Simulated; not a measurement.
# Nudged elastic band, with input and output: Zn$_{8}$HS$_{8}$ (charge +1) (part 2 of 2)

The same run, continued: Zn$_{8}$HS$_{8}$ (defect cell, 17 atoms in the cell, total charge +1); DFT PBE, scalar-relativistic, plane waves, PAW, no spin polarisation; cutoff 420 eV, 2×2×2 k-mesh, Gaussian smearing of 0.02 eV. The structure derives from a Materials Project entry. It belongs to a series of runs on one base structure; here: climbing-image band for the jump of H by 1.63 A.

Geometry of the input (Å; fractional positions):
```
5.4423  0.0000  5.4423
0.0000  -5.4423  5.4423
5.4423  -5.4423  0.0000
Zn 0.4999  1.0000  -0.0035
Zn 0.4823  0.5056  0.0027
Zn 0.0057  0.9823  0.0026
Zn 0.0057  0.5056  0.0026
Zn 0.4942  0.9941  0.5000
Zn 0.4941  0.5080  0.5000
Zn 0.0080  0.9941  0.5000
Zn 0.0347  0.5344  0.3924
S  0.3760  0.8760  0.3682
S  0.3788  0.3705  0.3765
S  0.8706  0.8786  0.3765
S  0.8706  0.3705  0.3764
S  0.3751  0.8750  0.8722
S  0.3751  0.3740  0.8721
S  0.8740  0.8750  0.8722
S  0.8555  0.3556  0.9296
H  -0.0729  0.4272  0.7147
```

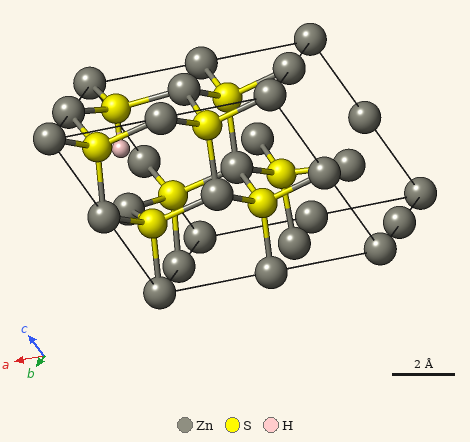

**Figure 1.** The structure as given in the input (ball-and-stick view of the cell of the calculation, seen at an oblique angle). An atom can appear more than once, as a periodic image.

```
SCF converged after 6 iterations
Free energy (F): -33802.723148 eV
Harris-Foulkes:  -33802.723148 eV  (|F-HF|=3.41e-8)
Internal energy: -33802.723148 eV  (E = F + TS)
E sigma→0 (E₀):  -33802.723148 eV
Fermi energy:    6.529884 eV
--- Per-component energies (eV) ---
  E_band       = 12.437715
  E_kinetic    = 1908.627618
  E_local      = -16484.846062  (includes V_loc(G=0)·N_el)
  E_nonlocal   = 5141.972152
  E_hartree    = 6891.368843
  E_xc         = -1873.890941
  E_vxc        = -1114.597943  (∫ρ·V_xc dr)
  E_paw        = -19429.586810  (= ΣΔE_a)
  E_vpaw       = -3221.454398  (= ΣTr[D̂ρ^β])
  E_aug_tail   = -0.004063  (compensation charges beyond the density's cutoff)
  E_ewald      = -9956.363886
  E_smearing   = -0.000000  (= −TS)
  E_closure    = 0.000000  (closes the sum)
  E_deformation_potential = 11.686712  (in the stress; not in F)
  Σ components = -33802.723148   (vs F -33802.723148, Δ=0.00e0)
--- Forces (eV/Å), atoms counted from 1 ---
  atom   1  Zn     0.00216256     0.00488787     0.00473205
  atom   2  Zn     0.00301284     0.00060450     0.00080525
  atom   3  Zn    -0.01568112    -0.00598832     0.00598839
  atom   4  Zn    -0.01575242     0.00581723    -0.00581706
  atom   5  Zn    -0.00154970    -0.00148266     0.00148256
  atom   6  Zn    -0.00176599     0.00146558    -0.00146573
  atom   7  Zn     0.00216262    -0.00473200    -0.00488784
  atom   8  Zn     0.00301302    -0.00080528    -0.00060446
  atom   9  S     -0.00148791    -0.00001728     0.00001753
  atom  10  S      0.00626590     0.00005329    -0.00005326
  atom  11  S      0.00115977    -0.00077466     0.00336039
  atom  12  S      0.00132881     0.00337999    -0.00076168
  atom  13  S      0.00116003    -0.00336043     0.00077467
  atom  14  S      0.00132897     0.00076163    -0.00337995
  atom  15  S      0.00631670    -0.00021404     0.00021375
  atom  16  S      0.02496138     0.00047237    -0.00047236
  atom  17  H     -0.01669203    -0.00006855     0.00006857
  max |Σ_I F_I| component: 5.66e-5 eV/Å
--- Band table (eV; the first three rows and the last of 8) ---
  k-point 0: bands = ["-7.9739", "-7.1639", "-6.6316", "-6.5133", "-6.5099", "-6.3028", "-6.2534", "-6.2066", "-1.4111", "-0.7927", "-0.7604", "-0.7080", "-0.7017", "-0.6967", "-0.6404", "-0.6296", "-0.6104", "-0.6082", "-0.6002", "-0.5764", "-0.5469", "-0.5163", "-0.3993", "-0.3816", "-0.3704", "-0.3681", "-0.3321", "-0.3000", "-0.2962", "-0.2952", "-0.2817", "-0.2462", "-0.2346", "-0.2082", "-0.1570", "-0.1303", "-0.1234", "-0.1165", "-0.0571", "-0.0486", "-0.0206", "0.0002", "0.0007", "0.0330", "0.0567", "0.0622", "0.0809", "0.0896", "0.1637", "0.2373", "0.4723", "0.5711", "0.9334", "1.0717", "1.1565", "2.3067", "3.4180", "3.4552", "3.4643", "3.4721", "3.5034", "4.0698", "4.6109", "4.6301", "4.7067", "4.7103", "4.8070", "4.8252", "4.8382", "5.4840", "5.5701", "5.5786", "7.4812", "8.1912", "8.6955", "8.7520", "8.8660", "8.8669", "8.9719", "9.2990", "9.5968", "9.6243", "9.6326", "11.3716", "11.9323", "11.9655", "12.0290", "12.2461", "12.3154"]
  k-point 1: bands = ["-7.8895", "-7.0479", "-6.7999", "-6.4892", "-6.4023", "-6.3862", "-6.3523", "-6.3323", "-1.3188", "-0.7835", "-0.7488", "-0.7127", "-0.6746", "-0.6438", "-0.6400", "-0.6257", "-0.6109", "-0.5907", "-0.5751", "-0.5727", "-0.5426", "-0.5179", "-0.4904", "-0.4696", "-0.4316", "-0.4211", "-0.3879", "-0.3462", "-0.3338", "-0.3122", "-0.2973", "-0.2747", "-0.2515", "-0.2458", "-0.2355", "-0.1902", "-0.1728", "-0.1590", "-0.1130", "-0.1034", "-0.0596", "-0.0434", "-0.0294", "-0.0089", "0.0251", "0.0436", "0.0455", "0.0655", "0.3649", "1.0329", "1.1423", "1.2065", "1.2777", "1.2827", "2.1073", "2.7476", "2.9510", "3.1986", "3.2655", "3.2692", "3.3138", "3.3397", "3.7049", "3.9434", "3.9505", "4.0545", "4.0839", "4.1379", "4.9058", "5.0193", "5.1681", "5.2020", "8.6506", "8.8888", "9.3633", "9.5918", "9.8636", "9.9523", "9.9582", "10.0426", "10.5336", "10.8737", "11.4137", "11.5621", "11.6429", "11.7110", "12.3280", "12.4587", "12.4949"]
  k-point 2: bands = ["-7.8934", "-6.9954", "-6.8657", "-6.4684", "-6.4032", "-6.3890", "-6.3529", "-6.3314", "-1.3461", "-0.7465", "-0.7392", "-0.6907", "-0.6648", "-0.6604", "-0.6453", "-0.6104", "-0.5923", "-0.5898", "-0.5816", "-0.5643", "-0.5626", "-0.5036", "-0.4992", "-0.4965", "-0.4285", "-0.3757", "-0.3630", "-0.3601", "-0.3367", "-0.3259", "-0.3140", "-0.2823", "-0.2809", "-0.2695", "-0.2604", "-0.1774", "-0.1458", "-0.1422", "-0.1324", "-0.1124", "-0.0476", "-0.0314", "-0.0211", "-0.0090", "0.0226", "0.0275", "0.0460", "0.0638", "0.2826", "1.0337", "1.1439", "1.2810", "1.2958", "1.3413", "2.1357", "2.7355", "2.9353", "3.1593", "3.2175", "3.2795", "3.3095", "3.3225", "3.5350", "4.0120", "4.0247", "4.0593", "4.0994", "4.1548", "4.8151", "5.0451", "5.1998", "5.2230", "8.7797", "8.9933", "9.1660", "9.3912", "9.7905", "9.8960", "9.9888", "10.0590", "10.8598", "11.1497", "11.4616", "11.5099", "11.6825", "11.7072", "12.3141", "12.3374", "12.4071"]
  k-point 7: bands = ["-7.8934", "-6.9956", "-6.8656", "-6.4683", "-6.4032", "-6.3890", "-6.3529", "-6.3315", "-1.3461", "-0.7465", "-0.7391", "-0.6908", "-0.6648", "-0.6604", "-0.6453", "-0.6103", "-0.5924", "-0.5898", "-0.5817", "-0.5643", "-0.5626", "-0.5035", "-0.4991", "-0.4965", "-0.4286", "-0.3757", "-0.3630", "-0.3603", "-0.3367", "-0.3259", "-0.3141", "-0.2822", "-0.2809", "-0.2694", "-0.2604", "-0.1774", "-0.1459", "-0.1422", "-0.1325", "-0.1123", "-0.0477", "-0.0313", "-0.0211", "-0.0090", "0.0226", "0.0275", "0.0460", "0.0639", "0.2826", "1.0338", "1.1438", "1.2810", "1.2957", "1.3413", "2.1353", "2.7354", "2.9353", "3.1594", "3.2175", "3.2795", "3.3095", "3.3225", "3.5354", "4.0121", "4.0245", "4.0594", "4.0993", "4.1547", "4.8152", "5.0452", "5.1997", "5.2229", "8.7805", "8.9932", "9.1661", "9.3911", "9.7907", "9.8959", "9.9886", "10.0589", "10.8592", "11.1497", "11.4615", "11.5097", "11.6825", "11.7073", "12.3139", "12.3378", "12.4072"]
this run last wrote the band of iteration 8 to [file]
--- NEB band (7 images, 8 band iterations, 340 SCF iterations) ---
  forward barrier  = 0.257042 eV
  backward barrier = 0.257042 eV
  lagrangian_above_aufbau_ev (what the smearing adds, to first order; not taken off the barriers): saddle image +0.000000 eV, end points +0.000000 and +0.000000 eV
  climbing image's point = of an order that was not read
  energies are F+E_penalty+E_count in eV, relative to image 0
  image     s (Å)  Δ vs image 0  max|band force component| (eV/Å)
      0    0.0000      0.000000                                 —
      1    0.4396      0.018532                          8.117e-3
      2    0.8794      0.122279                          3.398e-2
  *   3    1.3192      0.257042                          2.496e-2
      4    1.7590      0.122279                          3.398e-2
      5    2.1988      0.018532                          8.118e-3
      6    2.6384     -0.000000                                 —
  climbing-image geometry (image 3):
  cell:  # Å, volume = 322.3885 Å³
    - [5.4423087469, 0.0, 5.4423087469]
    - [0.0, -5.4423087469, 5.4423087469]
    - [5.4423087469, -5.4423087469, 0.0]
  atoms:
    - { symbol: Zn, position: [0.49288125571235153, 0.9983346336256972, 0.006645616399991616] }
    - { symbol: Zn, position: [0.4591251700567571, 0.5020330316625942, 0.033002921174511146] }
    - { symbol: Zn, position: [0.0009971278782714976, 0.9765567108510469, 0.0009971323304164836] }
    - { symbol: Zn, position: [0.0010032142057455062, 0.5176485438269247, 0.0010032206195619842] }
    - { symbol: Zn, position: [0.5057152857847214, 0.9826134395314283, 0.5057152810458677] }
    - { symbol: Zn, position: [0.505714555344432, 0.5021512025105692, 0.5057145497140436] }
    - { symbol: Zn, position: [0.006645614987116022, 0.9983346357579587, 0.49288125611279165] }
    - { symbol: Zn, position: [0.03300292464778859, 0.5020330305948466, 0.45912516936732184] }
    - { symbol: S, position: [0.37686602136618585, 0.8712316278536987, 0.37686602488389886] }
    - { symbol: S, position: [0.3909097945488458, 0.35718770274294187, 0.3909097915758238] }
    - { symbol: S, position: [0.8804372996452909, 0.8690223157194659, 0.3734187858893532] }
    - { symbol: S, position: [0.8804343152779002, 0.3733172232211257, 0.3734188736357963] }
    - { symbol: S, position: [0.3734187821477628, 0.8690223193734914, 0.8804372950930229] }
    - { symbol: S, position: [0.3734188702120581, 0.373317223804266, 0.8804343124561537] }
    - { symbol: S, position: [0.8663353683915899, 0.8817603896938574, 0.86633536513829] }
    - { symbol: S, position: [0.8848886258971524, 0.36321537624366584, 0.8848886286483881] }
    - { symbol: H, position: [-0.24054922410396878, 0.48860819618642276, 0.7594507779147672] }
```

## The last band as extended XYZ (Å, eV, eV/Å)
```
17
Lattice="5.4423 0.0000 5.4423 0.0000 -5.4423 5.4423 5.4423 -5.4423 0.0000" Properties=species:S:1:pos:R:3:forces:R:3 image=0 energy=-33802.98019
Zn    2.7014   -5.4231    8.1629    0.0003   0.0037   0.0001
Zn    2.6396   -2.7663    5.3764   -0.0014  -0.0012   0.0006
Zn    0.0453   -5.3601    5.3767    0.0009  -0.0021  -0.0006
Zn    0.0451   -2.7659    2.7825   -0.0011  -0.0003   0.0009
Zn    5.4107   -8.1312    8.0994    0.0017  -0.0007   0.0003
Zn    5.4104   -5.4859    5.4541   -0.0001   0.0003   0.0001
Zn    2.7647   -8.1311    5.4538   -0.0001  -0.0009  -0.0020
Zn    2.3247   -5.0442    3.0974   -0.0016  -0.0038   0.0010
S     4.0504   -6.7715    6.8140    0.0020  -0.0022  -0.0022
S     4.1103   -4.0652    4.0779   -0.0045  -0.0009  -0.0032
S     6.7870   -6.8304    9.5195    0.0013   0.0073  -0.0009
S     6.7862   -4.0649    6.7543    0.0035  -0.0013   0.0045
S     6.7881   -9.5088    6.8034   -0.0024   0.0004  -0.0009
S     6.7877   -6.7817    4.0768   -0.0018  -0.0026   0.0002
S     9.5032   -9.5087    9.5187    0.0001   0.0013   0.0017
S     9.7150   -6.9944    6.5908    0.0067   0.0005  -0.0027
H     3.4927   -6.2143    1.9279   -0.0035   0.0026   0.0032
17
Lattice="5.4423 0.0000 5.4423 0.0000 -5.4423 5.4423 5.4423 -5.4423 0.0000" Properties=species:S:1:pos:R:3:forces:R:3 image=1 energy=-33802.96166
Zn    2.7071   -5.4338    8.1513    0.0011   0.0011   0.0011
Zn    2.7053   -2.8398    5.3030   -0.0081   0.0076   0.0076
Zn    0.0124   -5.3350    5.3867    0.0028  -0.0113   0.0038
Zn    0.0123   -2.7560    2.8078    0.0027   0.0038  -0.0113
Zn    5.4665   -8.1189    8.0857   -0.0087  -0.0071  -0.0047
Zn    5.4665   -5.4993    5.4662   -0.0087  -0.0047  -0.0071
Zn    2.7518   -8.1122    5.4728    0.0052  -0.0056  -0.0056
Zn    2.3982   -5.0622    3.0805   -0.0386   0.0134   0.0134
S     4.0798   -6.7708    6.8142   -0.0043  -0.0016  -0.0017
S     4.1952   -4.1077    4.0351   -0.0124  -0.0040  -0.0040
S     6.7874   -6.7986    9.5377   -0.0034  -0.0104  -0.0040
S     6.7874   -4.0474    6.7865   -0.0034  -0.0040  -0.0104
S     6.8200   -9.5104    6.7762   -0.0021  -0.0029  -0.0004
S     6.8200   -6.8088    4.0747   -0.0021  -0.0004  -0.0029
S     9.4706   -9.4988    9.5285    0.0075  -0.0026  -0.0026
S     9.6817   -7.0047    6.5804    0.0158  -0.0194  -0.0194
H     3.2004   -6.3901    1.7525    0.0567   0.0482   0.0482
17
Lattice="5.4423 0.0000 5.4423 0.0000 -5.4423 5.4423 5.4423 -5.4423 0.0000" Properties=species:S:1:pos:R:3:forces:R:3 image=2 energy=-33802.85791
Zn    2.7073   -5.4519    8.1331   -0.0052   0.0062   0.0062
Zn    2.7255   -2.8778    5.2650    0.0315   0.0176   0.0176
Zn    0.0023   -5.3130    5.3637   -0.0126  -0.0123   0.0321
Zn    0.0023   -2.7790    2.8298   -0.0126   0.0321  -0.0122
Zn    5.4999   -8.1045    8.0915   -0.0064  -0.0165  -0.0203
Zn    5.4998   -5.4936    5.4806   -0.0065  -0.0204  -0.0165
Zn    2.7364   -8.1058    5.4793    0.0182  -0.0077  -0.0077
Zn    2.5455   -5.1393    3.0034   -0.1215   0.0658   0.0659
S     4.0979   -6.7769    6.8082   -0.0037   0.0025   0.0025
S     4.2485   -4.1040    4.0388   -0.0015  -0.0403  -0.0403
S     6.8058   -6.7701    9.5379   -0.0153  -0.0200   0.0027
S     6.8058   -4.0472    6.8150   -0.0152   0.0027  -0.0200
S     6.8292   -9.5117    6.7636    0.0088  -0.0028  -0.0142
S     6.8292   -6.8214    4.0733    0.0089  -0.0142  -0.0028
S     9.4408   -9.5014    9.5260    0.0076  -0.0032  -0.0031
S     9.6432   -6.9560    6.6291    0.0444  -0.1663  -0.1665
H     2.9429   -6.5878    1.5546    0.0809   0.1768   0.1769
17
Lattice="5.4423 0.0000 5.4423 0.0000 -5.4423 5.4423 5.4423 -5.4423 0.0000" Properties=species:S:1:pos:R:3:forces:R:3 image=4 energy=-33802.85791
Zn    2.7364   -5.4793    8.1058    0.0182   0.0077   0.0077
Zn    2.5455   -3.0034    5.1393   -0.1215  -0.0659  -0.0658
Zn    0.0023   -5.3637    5.3130   -0.0126  -0.0321   0.0123
Zn    0.0023   -2.8298    2.7790   -0.0126   0.0122  -0.0321
Zn    5.4999   -8.0915    8.1045   -0.0064   0.0203   0.0165
Zn    5.4998   -5.4806    5.4936   -0.0065   0.0165   0.0204
Zn    2.7073   -8.1331    5.4519   -0.0052  -0.0062  -0.0062
Zn    2.7255   -5.2650    2.8778    0.0315  -0.0176  -0.0176
S     4.0979   -6.8082    6.7769   -0.0037  -0.0025  -0.0025
S     4.2485   -4.0388    4.1040   -0.0015   0.0403   0.0403
S     6.8292   -6.7636    9.5117    0.0088   0.0142   0.0028
S     6.8292   -4.0733    6.8214    0.0089   0.0028   0.0142
S     6.8058   -9.5379    6.7701   -0.0153  -0.0027   0.0200
S     6.8058   -6.8150    4.0472   -0.0152   0.0200  -0.0027
S     9.4408   -9.5260    9.5014    0.0076   0.0031   0.0032
S     9.6432   -6.6291    6.9560    0.0444   0.1666   0.1663
H     2.9429   -6.9969    1.1455    0.0809  -0.1769  -0.1768
17
Lattice="5.4423 0.0000 5.4423 0.0000 -5.4423 5.4423 5.4423 -5.4423 0.0000" Properties=species:S:1:pos:R:3:forces:R:3 image=5 energy=-33802.96166
Zn    2.7518   -5.4728    8.1122    0.0052   0.0056   0.0056
Zn    2.3982   -3.0805    5.0622   -0.0386  -0.0134  -0.0134
Zn    0.0124   -5.3867    5.3350    0.0028  -0.0038   0.0113
Zn    0.0123   -2.8078    2.7560    0.0027   0.0113  -0.0038
Zn    5.4665   -8.0857    8.1189   -0.0087   0.0047   0.0071
Zn    5.4665   -5.4662    5.4993   -0.0087   0.0071   0.0047
Zn    2.7071   -8.1513    5.4338    0.0011  -0.0011  -0.0011
Zn    2.7053   -5.3030    2.8398   -0.0081  -0.0076  -0.0076
S     4.0798   -6.8142    6.7708   -0.0043   0.0017   0.0016
S     4.1952   -4.0351    4.1077   -0.0124   0.0040   0.0040
S     6.8200   -6.7762    9.5104   -0.0021   0.0004   0.0029
S     6.8200   -4.0747    6.8088   -0.0021   0.0029   0.0004
S     6.7874   -9.5377    6.7986   -0.0034   0.0040   0.0104
S     6.7874   -6.7865    4.0474   -0.0034   0.0104   0.0040
S     9.4706   -9.5285    9.4988    0.0075   0.0026   0.0026
S     9.6817   -6.5804    7.0047    0.0158   0.0194   0.0194
H     3.2004   -7.1948    0.9477    0.0567  -0.0482  -0.0482
17
Lattice="5.4423 0.0000 5.4423 0.0000 -5.4423 5.4423 5.4423 -5.4423 0.0000" Properties=species:S:1:pos:R:3:forces:R:3 image=6 energy=-33802.98019
Zn    2.7647   -5.4538    8.1311   -0.0001   0.0020   0.0009
Zn    2.3247   -3.0974    5.0442   -0.0016  -0.0010   0.0038
Zn    0.0453   -5.3767    5.3601    0.0009   0.0006   0.0021
Zn    0.0451   -2.7825    2.7659   -0.0011  -0.0009   0.0003
Zn    5.4107   -8.0994    8.1312    0.0017  -0.0003   0.0007
Zn    5.4104   -5.4541    5.4859   -0.0001  -0.0001  -0.0003
Zn    2.7014   -8.1629    5.4231    0.0003  -0.0001  -0.0037
Zn    2.6396   -5.3764    2.7663   -0.0014  -0.0006   0.0012
S     4.0504   -6.8140    6.7715    0.0020   0.0022   0.0022
S     4.1103   -4.0779    4.0652   -0.0045   0.0032   0.0009
S     6.7881   -6.8034    9.5088   -0.0024   0.0009  -0.0004
S     6.7877   -4.0768    6.7817   -0.0018  -0.0002   0.0026
S     6.7870   -9.5195    6.8304    0.0013   0.0009  -0.0073
S     6.7862   -6.7543    4.0649    0.0035  -0.0045   0.0013
S     9.5032   -9.5187    9.5087    0.0001  -0.0017  -0.0013
S     9.7150   -6.5908    6.9944    0.0067   0.0027  -0.0005
H     3.4927   -7.3702    0.7720   -0.0035  -0.0032  -0.0026
```

## Summary

```tsv
quantity	value
outcome	converged
highest image above the start	0.257 eV
highest image above the end	0.257 eV
electrons treated	144
wall time	4.2 min (CPU time 11 min)
peak memory	1.9 GiB
```

## Remarks

The cell is charged and computed with a neutralising background, so its energy and pressure depend on the cell and aren't those of a real crystal. Whether the highest image is a saddle point, and of what order, was not checked.
